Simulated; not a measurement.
## Field-gradient calculation of W2H2O7 (charge +10) (part 2 of 2)

The same run, continued: W2H2O7 (Fdd2, 22 atoms in the cell, total charge +10); DFT, PBE, plane waves, PAW, no spin polarisation; cutoff 420 eV, 4×4×4 k-mesh, Fermi–Dirac smearing of 0.02 eV. The structure derives from a Materials Project entry. Some settings of this run were made unusual or wrong on purpose.

Geometry of the input (Å; fractional positions):
```
0.0000  5.2142  5.2131
5.2104  0.0000  5.2131
5.2104  5.2142  0.0000
H  0.9305  0.7221  0.1641
H  0.7221  0.9305  0.1832
H  0.0668  0.0859  0.5279
H  0.0859  0.0668  0.3195
W  0.4992  0.4985  0.2517
W  0.4994  0.9983  0.7515
W  0.4985  0.4992  0.7506
W  0.9983  0.4994  0.7508
O  0.8081  0.4423  0.6919
O  0.4423  0.8081  0.0576
O  0.8085  0.8085  0.6915
O  0.4434  0.4434  0.0566
O  0.8078  0.4430  0.0573
O  0.4430  0.8078  0.6920
O  0.1924  0.5581  0.8077
O  0.5581  0.1924  0.4419
O  0.1934  0.1934  0.8066
O  0.5585  0.5585  0.4415
O  0.1927  0.5580  0.4422
O  0.5580  0.1927  0.8070
O  0.8833  0.8833  0.1167
O  0.1333  0.1333  0.3667
```

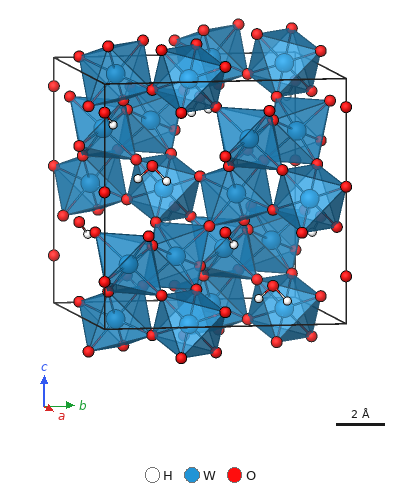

The structure (polyhedral view of the cell 4 times as large as that of the calculation, set on its symmetry axes, seen slightly off an axis; polyhedra are completed across the faces of the cell).

Output, continued:
```
--- PAW observables at the nuclei: V_zz in 10²¹ V/m², potentials from the cell's mean, atoms counted from 1 ---
  atom   1  H  V_zz =    +3.903991   η = 0.0957   by run symmetry: allowed   C_q = +0.2698 MHz
            electrostatic potential = -38.529611 V   contact ρ = 2.730839 e/Å³
  atom   2  H  V_zz =    +3.903991   η = 0.0957   by run symmetry: allowed   C_q = +0.2698 MHz
            electrostatic potential = -38.529611 V   contact ρ = 2.730839 e/Å³
  atom   3  H  V_zz =    +3.903991   η = 0.0957   by run symmetry: allowed   C_q = +0.2698 MHz
            electrostatic potential = -38.529611 V   contact ρ = 2.730839 e/Å³
  atom   4  H  V_zz =    +3.903991   η = 0.0957   by run symmetry: allowed   C_q = +0.2698 MHz
            electrostatic potential = -38.529611 V   contact ρ = 2.730839 e/Å³
  atom   5  W  V_zz =   -14.150687   η = 0.0290   by run symmetry: allowed
            electrostatic potential = -14794.781859 V   contact ρ = 8822103.083253 e/Å³
  atom   6  W  V_zz =   -14.150687   η = 0.0290   by run symmetry: allowed
            electrostatic potential = -14794.781859 V   contact ρ = 8822103.083253 e/Å³
  atom   7  W  V_zz =   -14.150687   η = 0.0290   by run symmetry: allowed
            electrostatic potential = -14794.781859 V   contact ρ = 8822103.083253 e/Å³
  atom   8  W  V_zz =   -14.150687   η = 0.0290   by run symmetry: allowed
            electrostatic potential = -14794.781859 V   contact ρ = 8822103.083253 e/Å³
  atom   9  O  V_zz =    -6.031879   η = 0.4509   by run symmetry: allowed   C_q = +3.7308 MHz
            electrostatic potential = -617.478078 V   contact ρ = 2162.162700 e/Å³
  atom  10  O  V_zz =    -6.031879   η = 0.4509   by run symmetry: allowed   C_q = +3.7308 MHz
            electrostatic potential = -617.478078 V   contact ρ = 2162.162700 e/Å³
  atom  11  O  V_zz =    -5.767584   η = 0.7605   by run symmetry: allowed   C_q = +3.5674 MHz
            electrostatic potential = -617.528004 V   contact ρ = 2162.045637 e/Å³
  atom  12  O  V_zz =    -6.249296   η = 0.1858   by run symmetry: allowed   C_q = +3.8653 MHz
            electrostatic potential = -617.442534 V   contact ρ = 2162.310327 e/Å³
  atom  13  O  V_zz =    -6.090600   η = 0.3679   by run symmetry: allowed   C_q = +3.7672 MHz
            electrostatic potential = -617.471522 V   contact ρ = 2162.166850 e/Å³
  atom  14  O  V_zz =    -6.090600   η = 0.3679   by run symmetry: allowed   C_q = +3.7672 MHz
            electrostatic potential = -617.471522 V   contact ρ = 2162.166850 e/Å³
  atom  15  O  V_zz =    -6.031879   η = 0.4509   by run symmetry: allowed   C_q = +3.7308 MHz
            electrostatic potential = -617.478078 V   contact ρ = 2162.162700 e/Å³
  atom  16  O  V_zz =    -6.031879   η = 0.4509   by run symmetry: allowed   C_q = +3.7308 MHz
            electrostatic potential = -617.478078 V   contact ρ = 2162.162700 e/Å³
  atom  17  O  V_zz =    -6.249296   η = 0.1858   by run symmetry: allowed   C_q = +3.8653 MHz
            electrostatic potential = -617.442534 V   contact ρ = 2162.310327 e/Å³
  atom  18  O  V_zz =    -5.767584   η = 0.7605   by run symmetry: allowed   C_q = +3.5674 MHz
            electrostatic potential = -617.528004 V   contact ρ = 2162.045637 e/Å³
  atom  19  O  V_zz =    -6.090600   η = 0.3679   by run symmetry: allowed   C_q = +3.7672 MHz
            electrostatic potential = -617.471522 V   contact ρ = 2162.166850 e/Å³
  atom  20  O  V_zz =    -6.090600   η = 0.3679   by run symmetry: allowed   C_q = +3.7672 MHz
            electrostatic potential = -617.471522 V   contact ρ = 2162.166850 e/Å³
  atom  21  O  V_zz =   +26.225893   η = 0.5478   by run symmetry: allowed   C_q = -16.2213 MHz
            electrostatic potential = -617.254955 V   contact ρ = 2163.374865 e/Å³
  atom  22  O  V_zz =   +26.225893   η = 0.5478   by run symmetry: allowed   C_q = -16.2213 MHz
            electrostatic potential = -617.254955 V   contact ρ = 2163.374865 e/Å³
--- Band table (eV; the first three rows and the last of 18) ---
  k-point 0: bands = ["-72.3609", "-72.3589", "-72.3589", "-72.3589", "-36.5766", "-36.5203", "-36.5179", "-36.5177", "-36.4940", "-36.4918", "-36.4317", "-36.4309", "-36.4296", "-36.4292", "-36.4282", "-36.4281", "-16.3022", "-16.2816", "-16.0374", "-15.5537", "-15.5397", "-15.5397", "-15.3147", "-15.3052", "-14.4303", "-14.2698", "-14.2647", "-14.2562", "-14.1977", "-14.1891", "-4.1511", "-4.1457", "-4.1399", "-3.8581", "-3.8563", "-3.8507", "-3.2936", "-3.2817", "-2.8600", "-2.3147", "-2.2858", "-2.2767", "-0.4259", "-0.3123", "-0.3109", "-0.3097", "-0.2796", "-0.2495", "-0.2482", "0.1437", "0.1550", "0.2200", "0.2362", "0.2386", "0.3348", "0.3357", "0.3503", "0.3538", "0.3588", "0.4293", "0.4330", "0.4493", "1.0734", "1.0891", "1.1224", "1.1374", "1.1618", "1.1671", "1.1709", "1.1902", "1.3822", "1.4031", "4.7602", "4.7713", "5.0568", "5.0685", "5.0702", "5.3978", "5.4003", "5.4066", "6.9339", "7.3117", "7.3124", "7.3128", "8.8173", "8.8235", "9.9581", "9.9663", "9.9703"]
  k-point 1: bands = ["-72.3607", "-72.3591", "-72.3589", "-72.3589", "-36.5666", "-36.5150", "-36.5128", "-36.5126", "-36.4884", "-36.4862", "-36.4460", "-36.4410", "-36.4394", "-36.4310", "-36.4292", "-36.4283", "-16.2944", "-16.2825", "-15.9545", "-15.4925", "-15.4822", "-15.4659", "-15.2215", "-15.2124", "-14.6013", "-14.4368", "-14.4287", "-14.3237", "-14.2273", "-14.2189", "-4.1458", "-3.9812", "-3.9736", "-3.5608", "-3.5529", "-3.3367", "-3.2845", "-3.2767", "-2.7151", "-2.2506", "-2.1177", "-2.1047", "-1.0929", "-1.0815", "-1.0006", "-0.7145", "-0.5513", "-0.5448", "-0.3010", "-0.2160", "-0.2088", "0.2068", "0.2113", "0.2208", "0.2395", "0.2605", "0.2670", "0.3135", "0.3799", "0.6465", "0.8652", "0.8916", "1.0315", "1.0927", "1.1361", "1.1709", "1.1830", "1.2875", "1.3177", "1.3718", "1.4097", "1.4386", "4.9588", "4.9685", "5.1646", "5.1707", "5.3056", "5.4520", "5.5629", "5.5672", "6.8151", "7.0662", "7.0698", "7.3287", "9.0376", "9.0454", "10.0249", "10.1537", "10.1638"]
  k-point 2: bands = ["-72.3604", "-72.3594", "-72.3589", "-72.3589", "-36.5566", "-36.5104", "-36.5087", "-36.4982", "-36.4718", "-36.4691", "-36.4676", "-36.4644", "-36.4622", "-36.4311", "-36.4292", "-36.4283", "-16.2881", "-16.2843", "-15.8785", "-15.4587", "-15.4495", "-15.2315", "-14.9661", "-14.8971", "-14.8901", "-14.8369", "-14.8268", "-14.3382", "-14.2308", "-14.2224", "-4.1458", "-3.9549", "-3.9452", "-3.2817", "-3.2734", "-2.5932", "-2.4606", "-2.4493", "-2.3730", "-2.3644", "-2.1398", "-2.0079", "-1.9801", "-1.7535", "-1.7476", "-1.5660", "-1.1954", "-1.1861", "-0.2879", "-0.1816", "-0.1774", "0.0307", "0.0718", "0.0959", "0.2021", "0.2483", "0.2574", "0.3103", "0.4037", "0.5525", "0.8714", "0.9136", "1.1213", "1.1495", "1.2035", "1.3248", "1.3336", "1.4702", "1.4781", "1.4986", "1.5065", "1.5451", "5.0526", "5.0605", "5.2052", "5.2279", "5.2322", "5.9610", "5.9617", "6.0030", "6.4800", "6.6283", "6.6357", "7.3291", "9.2560", "9.2642", "10.0852", "10.8499", "10.8668"]
  k-point 17: bands = ["-72.3599", "-72.3599", "-72.3589", "-72.3589", "-36.5339", "-36.5339", "-36.4833", "-36.4833", "-36.4747", "-36.4747", "-36.4665", "-36.4665", "-36.4621", "-36.4621", "-36.4284", "-36.4284", "-16.2855", "-16.2855", "-15.6700", "-15.6700", "-15.0483", "-15.0483", "-15.0273", "-15.0273", "-14.8701", "-14.8701", "-14.7979", "-14.7979", "-14.2529", "-14.2529", "-4.0256", "-4.0256", "-3.2720", "-3.2720", "-2.5331", "-2.5331", "-2.3709", "-2.3709", "-2.2405", "-2.2405", "-2.1940", "-2.1940", "-1.9563", "-1.9563", "-1.7798", "-1.7798", "-1.3540", "-1.3540", "-1.1162", "-1.1162", "-0.1734", "-0.1734", "0.0555", "0.0555", "0.1109", "0.1109", "0.2318", "0.2318", "0.7800", "0.7800", "0.7967", "0.7967", "1.2820", "1.2820", "1.3641", "1.3641", "1.4234", "1.4234", "1.5130", "1.5130", "1.5712", "1.5712", "5.1483", "5.1483", "5.2660", "5.2660", "5.8896", "5.8896", "6.0503", "6.0503", "6.2957", "6.2957", "6.8990", "6.8990", "9.4650", "9.4650", "10.7407", "10.7407", "10.9799"]
--- Löwdin populations: 22 sites ---
  site symbol       q [e]
     0      H      0.4579
     1      H      0.4579
     2      H      0.4579
     3      H      0.4579
     4      W     11.6331
     5      W     11.6331
     6      W     11.6331
     7      W     11.6331
     8      O      6.1002
     9      O      6.1002
    10      O      6.1132
    11      O      6.0799
    12      O      6.0992
    13      O      6.0992
    14      O      6.1002
    15      O      6.1002
    16      O      6.0799
    17      O      6.1132
    18      O      6.0992
    19      O      6.0992
    20      O      5.8490
    21      O      5.8490
  spilling = 0.005626 (of n_electrons = 134.000000)
```

What the run reported:

- outcome: converged
- space group (tolerance 0.01 Å): Fdd2 (43)
- electrons treated: 134
- free energy: −49576.4637 eV
- Fermi energy: 1.334 eV
- pressure: 4.20 GPa
- field gradient V_zz (10²¹ V/m²): H 3.90, H 3.90, H 3.90, H 3.90, W −14.15, W −14.15, W −14.15, W −14.15 (the first 8 of 22 sites)
- largest force (length of the vector): 2.602 eV/Å
- wall time: 1.7 min
- peak memory: 0.68 GiB

What went wrong:

This input holds a deliberate fault: a charge that the system can't hold (`total_charge`). So large a charge makes the cell unphysical, and its energy depends on the uniform background. The run converged all the same; its numbers are those of the faulty input and shouldn't be used. The program warns: the field gradients leave out spin–orbit coupling.

Hardware used: one thread of Arm Neoverse V2. The host was shared with other jobs. The program was a development build.
